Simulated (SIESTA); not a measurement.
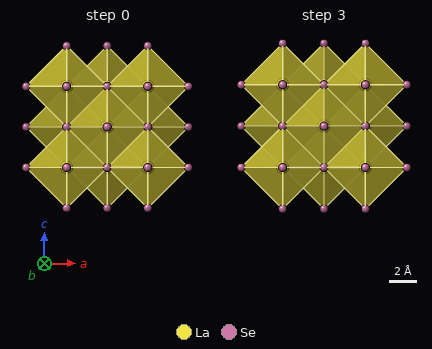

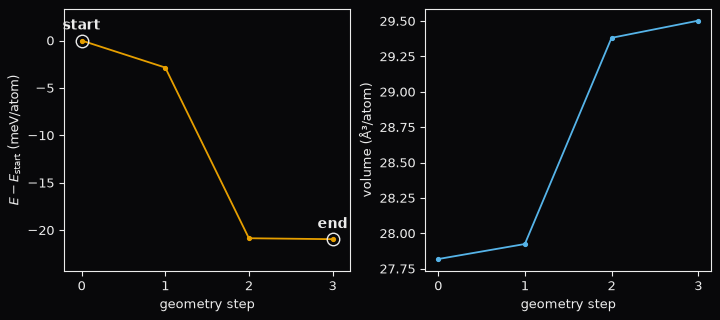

First and last geometry of a relaxation of solid LaSe (set up in Fm-3m), with the history of the run. A polyhedral model of the conventional cell (4 times the calculation's cell), seen along the b axis. Lengths and directions refer to the drawn axes.

The run lets cell and atoms move.

Level of theory: SIESTA, Kohn-Sham DFT of a periodic cell, PBE, PseudoDojo 0.4 standard, converted to PSML.

Input file:
```
SystemName                      LaSe
SystemLabel                     LaSe
NumberOfSpecies                 2
NumberOfAtoms                   2
%block ChemicalSpeciesLabel
  1  57 La
  2  34 Se
%endblock ChemicalSpeciesLabel

LatticeConstant                 1.0 Ang
%block LatticeVectors
     0.0000000000     3.0300000000     3.0300000000
     3.0300000000     0.0000000000     3.0300000000
     3.0300000000     3.0300000000     0.0000000000
%endblock LatticeVectors
AtomicCoordinatesFormat         Fractional
%block AtomicCoordinatesAndAtomicSpecies
     0.0000000000     0.0000000000     0.0000000000  1  La
     0.5000000000     0.5000000000     0.5000000000  2  Se
%endblock AtomicCoordinatesAndAtomicSpecies

%block kgrid.MonkhorstPack
    8   0   0  0.0
    0   8   0  0.0
    0   0   8  0.0
%endblock kgrid.MonkhorstPack
XC.Functional                   GGA
XC.Authors                      PBE
PAO.BasisSize                   TZP
PAO.EnergyShift                 0.01 Ry
Mesh.Cutoff                     800 Ry
OccupationFunction              FD
ElectronicTemperature           0.05 eV
MaxSCFIterations                120
SCF.MustConverge                false
SCF.Mixer.Method                Pulay
SCF.Mixer.Weight                0.25
SCF.Mixer.History               8
SCF.DM.Tolerance                5.0e-05
SCF.H.Tolerance                 1.0e-03 eV
WriteForces                     true
Charge.Mulliken                 end
Charge.Hirshfeld                end
Charge.Voronoi                  end
SaveRho                         true
SaveElectrostaticPotential      true
MD.TypeOfRun                    Broyden
MD.Steps                        40
MD.MaxForceTol                  0.02 eV/Ang
MD.MaxDispl                     0.1 Ang
WriteCoorStep                   true
AtomCoorFormatOut               Fractional
MD.VariableCell                 true
MD.MaxStressTol                 0.1 GPa
```

Command:
```bash
siesta < LaSe.fdf > LaSe.out 2>&1
```

Did the run converge, and what did it change?

It converged. The energy falls by 21.0 meV per atom in 3 geometry steps. All forces vanish by symmetry, so only the cell relaxes. The pressure goes from 4.45 to −0.03 GPa. The atoms keep their places relative to the cell (all moves are under 0.005 Å). The drawn cell changes as follows: a = b = c 6.060 → 6.180 Å (+2.0 %); the volume changes by +6.1 %. Some distances before and after: La–Se 3.030 → 3.090 Å. The space group stays Fm-3m (No. 225).

| step | E − E(0), meV/atom | pressure, GPa | volume, Å³/atom |
| --- | --- | --- | --- |
| 0 | 0.00 | 4.45 | 27.818 |
| 1 | -2.85 | 4.12 | 27.924 |
| 2 | -20.85 | 0.26 | 29.381 |
| 3 | -20.95 | -0.03 | 29.503 |

Timing: the PBE cell relaxation behind this (2 atoms in its input) took 2.6 min (wall time) on one thread of Arm Neoverse V1. The host was shared with other jobs, which can slow a run.
